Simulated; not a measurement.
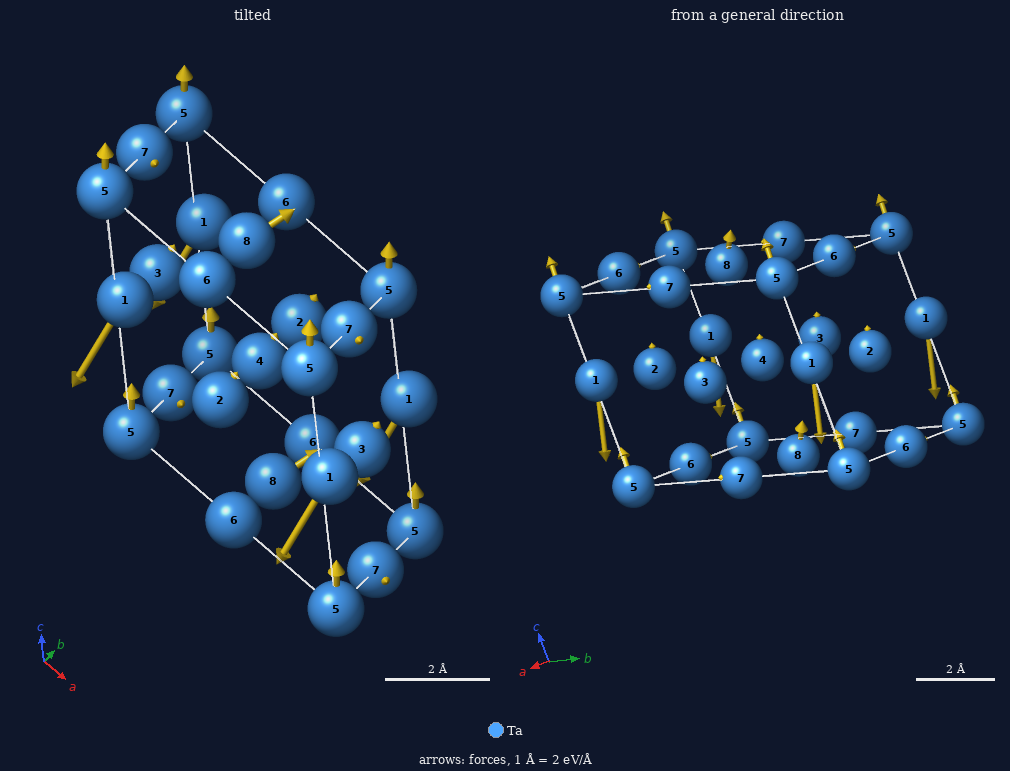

The figure gives a spheres-only picture of the atoms, viewed slightly off an axis and from a general direction. The simulation cell is outlined; an atom on or near a face, edge or corner is repeated at each equivalent position. The arrows are the computed forces on the atoms.

System: Ta. Setup: DFT PBEsol, scalar-relativistic, plane waves, PAW; 420 eV cutoff, a 14×14×14 sampling of the Brillouin zone, Gaussian smearing of 0.15 eV, no spin polarisation.

Question: Would an optimiser stop at this geometry?

Answer: No. The atoms still feel forces of up to about 3.2 eV/Å, far above a usual threshold of 0.01 to 0.03 eV/Å.

Question: Which atom has the biggest force on it?

Answer: Ta1, about 3.2 eV/Å.

Provenance: a structure as deposited in the Crystallography Open Database. The cell was then strained or its atoms displaced on purpose. It was run through an electronic-structure code as a DFT input.

The PBEsol single point behind this (8 atoms in its input) needed 2.3 min of wall time on 2 threads of Arm Neoverse V2, with a peak memory of 2.3 GiB. The host was shared, so the time is rough. The program was a development build.
